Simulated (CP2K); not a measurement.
# TiMo: 6 runs along one coordinate

System: TiMo (Cmmm, 2 atoms in the cell).
Method: Kohn-Sham DFT of a periodic cell, PBE, GTH-PBE with UZH-TZVP basis, no spin polarisation (CP2K 2026.2).

The 6 runs differ only in the geometry, by an even scaling of the cell at fixed fractional positions. The structure derives from a Materials Project entry.

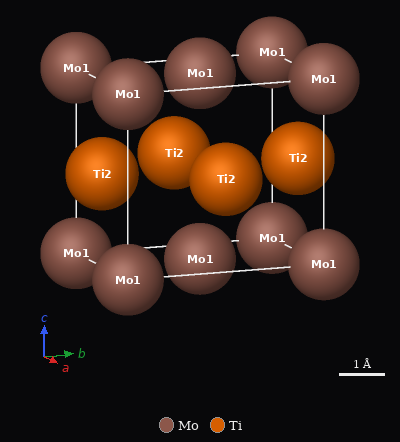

Figure 1. The structure of run 4 (spheres-only view of the cell 2 times as large as that of the calculation, set on its symmetry axes, seen slightly off an axis; atoms are numbered from 1 in the order of the input).

**Input of run 4**
```
&GLOBAL
  PROJECT timo_eos
  RUN_TYPE ENERGY_FORCE
  PRINT_LEVEL LOW
&END GLOBAL
&FORCE_EVAL
  METHOD QS
  STRESS_TENSOR ANALYTICAL
  &DFT
    BASIS_SET_FILE_NAME BASIS_MOLOPT_UZH
    POTENTIAL_FILE_NAME POTENTIAL_UZH
    WFN_RESTART_FILE_NAME previous-RESTART.kp
    &MGRID
      CUTOFF 450
      REL_CUTOFF 60
      NGRIDS 4
    &END MGRID
    &QS
      METHOD GPW
      EPS_DEFAULT 1.0E-10
    &END QS
    &KPOINTS
      SCHEME MONKHORST-PACK 10 10 6
      GAMMA_CENTERED T
      SYMMETRY T
      SYMMETRY_BACKEND SPGLIB
    &END KPOINTS
    &SCF
      SCF_GUESS RESTART
      EPS_SCF 1.0E-6
      MAX_SCF 100
      ADDED_MOS 16
      CHOLESKY OFF
      EPS_EIGVAL 1.0E-7
      &DIAGONALIZATION ON
        ALGORITHM STANDARD
      &END DIAGONALIZATION
      &MIXING ON
        METHOD BROYDEN_MIXING
        ALPHA 0.4
        BETA 1.5
        NBUFFER 8
      &END MIXING
      &SMEAR ON
        METHOD FERMI_DIRAC
        ELECTRONIC_TEMPERATURE [K] 580.226
      &END SMEAR
    &END SCF
    &XC
      &XC_FUNCTIONAL PBE
      &END XC_FUNCTIONAL
    &END XC
    &PRINT
      &KPOINTS ON
      &END KPOINTS
      &MULLIKEN ON
      &END MULLIKEN
      &MO ON
        ENERGIES T
        OCCUPATION_NUMBERS T
        &EACH
          QS_SCF 0
        &END EACH
        ADD_LAST NUMERIC
      &END MO
    &END PRINT
  &END DFT
  &SUBSYS
    &CELL
      A 2.8668550663 0.0000000000 0.0000000000
      B -1.0717036484 2.6590053142 0.0000000000
      C 0.0000000000 0.0000000000 4.2788727973
      PERIODIC XYZ
    &END CELL
    &COORD
      Mo  0.0000000000 0.0000000000 0.0000000000
      Ti  0.8975757089 1.3295026571 2.1394363987
    &END COORD
    &KIND Mo
      BASIS_SET TZVP-MOLOPT-PBE-GTH-q14
      POTENTIAL GTH-PBE-q14
    &END KIND
    &KIND Ti
      BASIS_SET TZVP-MOLOPT-PBE-GTH-q12
      POTENTIAL GTH-PBE-q12
    &END KIND
    &PRINT
      &ATOMIC_COORDINATES ON
      &END ATOMIC_COORDINATES
      &CELL ON
      &END CELL
    &END PRINT
  &END SUBSYS
  &PRINT
    &FORCES ON
    &END FORCES
    &STRESS_TENSOR ON
    &END STRESS_TENSOR
  &END PRINT
&END FORCE_EVAL
```

Command:
```bash
OMP_NUM_THREADS=1 cp2k.psmp -i timo_eos.inp -o timo_eos.out
```

Lattice vectors (Å) and fractional positions of run 4:
```
   2.866855    0.000000    0.000000
  -1.071704    2.659005    0.000000
   0.000000    0.000000    4.278873
Mo  0.000000  0.000000  0.000000
Ti  0.500000  0.500000  0.500000
```

Run 5 differs from it as follows:
```diff
-      A 2.8668550663 0.0000000000 0.0000000000
-      B -1.0717036484 2.6590053142 0.0000000000
-      C 0.0000000000 0.0000000000 4.2788727973
+      A 2.8854715299 0.0000000000 0.0000000000
+      B -1.0786629580 2.6762720663 0.0000000000
+      C 0.0000000000 0.0000000000 4.3066584642
-      Ti  0.8975757089 1.3295026571 2.1394363987
+      Ti  0.9034042860 1.3381360332 2.1533292321
```

**Results, with one run withheld**

```tsv
run	volume per atom (Å³)	free energy per atom, from the lowest run given (meV)	pressure (GPa)
1	15.030	35.26	12.78
2	15.350	14.33	8.27
3	15.669	1.99	4.18
4	16.309	0.00	−2.88
5	16.629	?	?
6	16.948	23.46	−8.69
```

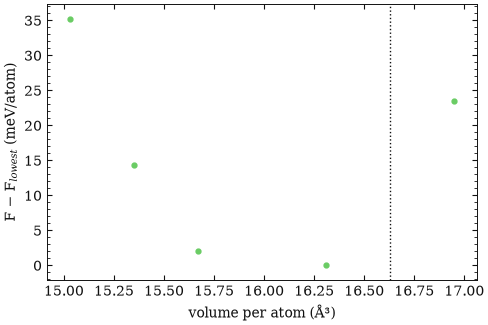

Figure 2. Free energy per atom of the runs given; the dotted line marks run 5.

What should run 5 give?

A cubic polynomial in V^(−2/3) (the Birch–Murnaghan form), fitted to the 5 runs given, misses them by at most 0.02 meV per atom. With x = V^(−2/3) − 0.15857 Å⁻², it reads F = −1.2887 + 2024.3 x + 7.9416e+05 x² + 2.1695e+05 x³ (meV per atom). At run 5 it gives 8.87 meV per atom, and the run itself gives 8.83. The slope of the fit gives a pressure −dF/dV of −5.94 GPa there, and the run prints −5.92 GPa. The fit has its minimum at 16.030 Å³ per atom, where V d²F/dV² gives 174 GPa. Cell shape and fractional positions are held, so this is the stiffness under even scaling; the relaxed bulk modulus wasn't computed.

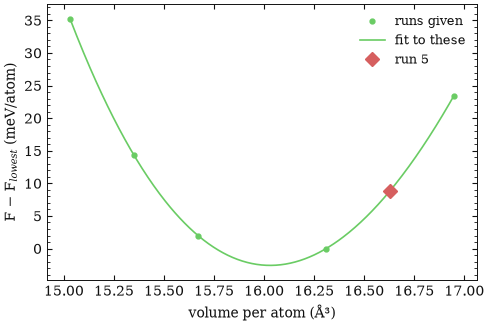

Figure 3. The fit and the withheld run.

**Some lines of the output (run 5)**
```
[...]
 CELL| Volume [angstrom^3]:                                            33.257338
 CELL_REF| Volume [angstrom^3]:                                        33.257338
                        Smear method:                                FERMI_DIRAC
  Step     Update method      Time    Convergence         Total energy    Change
  Fermi energy:                                                 0.49115644673634
  Total energy:                                              -125.89337415386468
  Total energy (extrapolated to T->0):                       -125.89302653936774
 MO| E(Fermi):            0.491156 a.u.         13.365047 eV
```

Cost: 6 timed runs behind this (PBE single point; inputs of 2 atoms) took 1.8 to 2.4 min of wall time each (median 2.3 min), on one thread of Arm Neoverse V2. The hosts were shared with other jobs.
